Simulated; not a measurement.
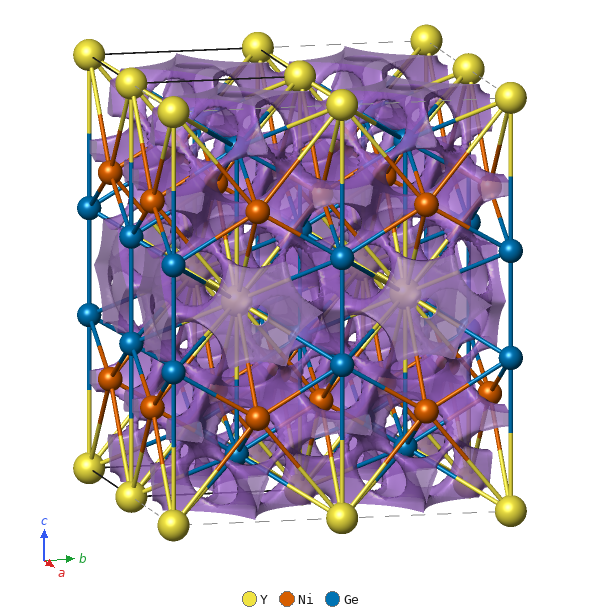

The purple surface encloses the points that the centre of a probe sphere of radius 0.10 Å can occupy in YNi$_{2}$Ge$_{2}$ (I4/mmm), computed on a grid of about 0.11 Å (2×2×1 cells shown, view slightly off an axis; pale faces close the region where the box cuts it).

Atoms are hard spheres with covalent radii (Cordero): Y 1.90 Å, Ni 1.24 Å, Ge 1.20 Å.

Origin of the cell: the end point of a relaxation with DFT r2SCAN, scalar-relativistic, plane waves, PAW.

```cif
data_structure
_symmetry_space_group_name_H-M 'P 1'
_symmetry_Int_Tables_number 1
_cell_length_a 4.0397
_cell_length_b 4.0397
_cell_length_c 9.7442
_cell_angle_alpha 90.000
_cell_angle_beta 90.000
_cell_angle_gamma 90.000
_cell_volume 159.01
loop_
_atom_site_label
_atom_site_type_symbol
_atom_site_fract_x
_atom_site_fract_y
_atom_site_fract_z
_atom_site_occupancy
Y1 Y 0.00000 0.00000 0.00000 1
Ni1 Ni 0.50000 0.00000 0.25000 1
Ni2 Ni 0.00000 0.50000 0.25000 1
Ge1 Ge 0.50000 0.50000 0.12950 1
Ge2 Ge 0.00000 0.00000 0.37050 1
Y2 Y 0.50000 0.50000 0.50000 1
Ni3 Ni 0.00000 0.50000 0.75000 1
Ni4 Ni 0.50000 0.00000 0.75000 1
Ge3 Ge 0.00000 0.00000 0.62950 1
Ge4 Ge 0.50000 0.50000 0.87050 1
```

**Do these regions connect?**

Where they connect, they form a three-dimensional network.

**What share of the cell can the probe's centre reach?**

About 13 % of the volume (20 Å³ of 159.0 Å³).

**Give the largest included and the largest free sphere.**

The largest sphere that fits anywhere has a diameter of 0.78 Å; the largest that can travel through the crystal, about 0.5 Å.

**How does the connectivity change as the probe shrinks?**

Below a radius of about 0.25 Å the space forms a two-dimensional network in layers parallel to (001). Below a radius of about 0.20 Å the space forms a three-dimensional network. These are grid estimates, good to about 0.05 Å.

Time and hardware: the r2SCAN cell relaxation behind this (5 atoms in its input) took 4.5 min of wall time on one thread (processor not recorded). The program was a development build.
